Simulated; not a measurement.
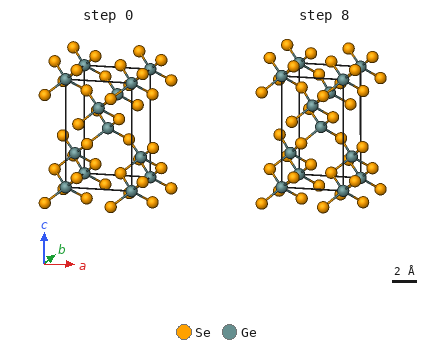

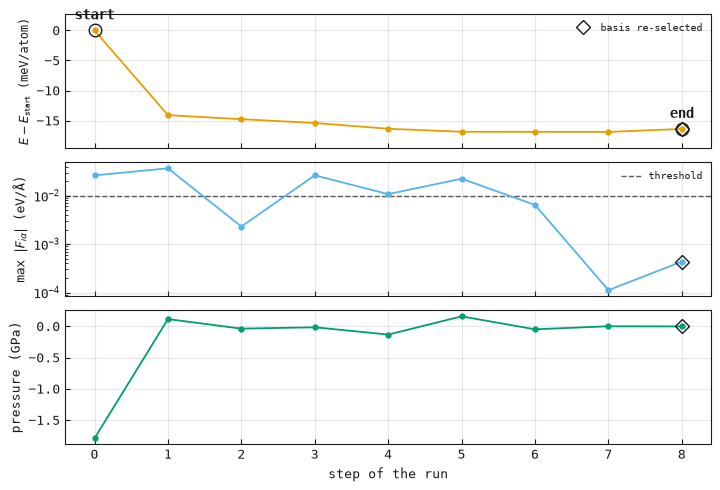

First and last geometry of a relaxation of solid GeSe2 (set up in I-42d), with the history of the run. A ball-and-stick model of the conventional cell (2 times the calculation's cell), seen slightly off an axis. Lengths and directions refer to the drawn axes.

The run lets cell and atoms move.

The calculation used Kohn-Sham DFT of a periodic cell, LDA, built-in PAW.

The input:
```yaml
crystal:
  lattice:
    - [-2.9683150457, 2.9683150457, 4.7856540259]
    - [2.9683150457, -2.9683150457, 4.7856540259]
    - [2.9683150457, 2.9683150457, -4.7856540259]
  atoms:
    - { symbol: Se, position: [0.11295678, 0.125, 0.48795678] }
    - { symbol: Se, position: [0.875, 0.36295678, 0.98795678] }
    - { symbol: Se, position: [0.375, 0.88704322, 0.01204322] }
    - { symbol: Se, position: [0.63704322, 0.625, 0.51204322] }
    - { symbol: Ge, position: [0.0, 0.0, 0.0] }
    - { symbol: Ge, position: [0.75, 0.25, 0.5] }
hamiltonian:
  xc: lda
  pseudopotentials: { kind: paw }
kpoints:
  mp_grid: { grid: [6, 6, 6] }
scf:
  occupations: { method: fermi_dirac, width: 0.05 }
output:
  forces: true
  stress: true
  eigenvalues: true
relax:
  f_tol: 0.01
  max_steps: 40
  cell: { stress_tol: 0.05 }
```

Launched with:
```bash
dft run input.yaml --threads 2 --pin off --max-ram 5632MiB --backend cpu --events-out ev --progress --plain --runs-dir out
```

Q: What do the curves and the structures tell?

A: It converged. After 7 accepted moves (8 points after the start) the energy has fallen by 16.4 meV per atom. Largest force component: 0.026 eV/Å at the start, 0.00044 eV/Å at the end. The pressure goes from −1.79 to 0.00 GPa. At 1 point the geometry stayed and the basis and grid were re-selected for the new cell (energy shift of 0.5 meV per atom at most each time). The largest moves relative to the cell, 0.15 Å, are those of Se atoms. Ge stays in place. The drawn cell changes as follows: a = b 5.937 → 5.533 Å (−6.8 %), c 9.571 → 9.854 Å (+3.0 %); the volume changes by −10.6 %. Among the contacts that change: Ge–Se 2.373 → 2.361 Å. Bond angles that change, for instance: Ge–Se–Ge 106.9° → 103.3°, Se–Ge–Se 119.4° → 117.1°. The space group stays I-42d (No. 122). The run took 2.1 min on 2 threads of Intel(R) Xeon(R) Processor @ 2.70GHz (shared host), peak memory 0.58 GiB.
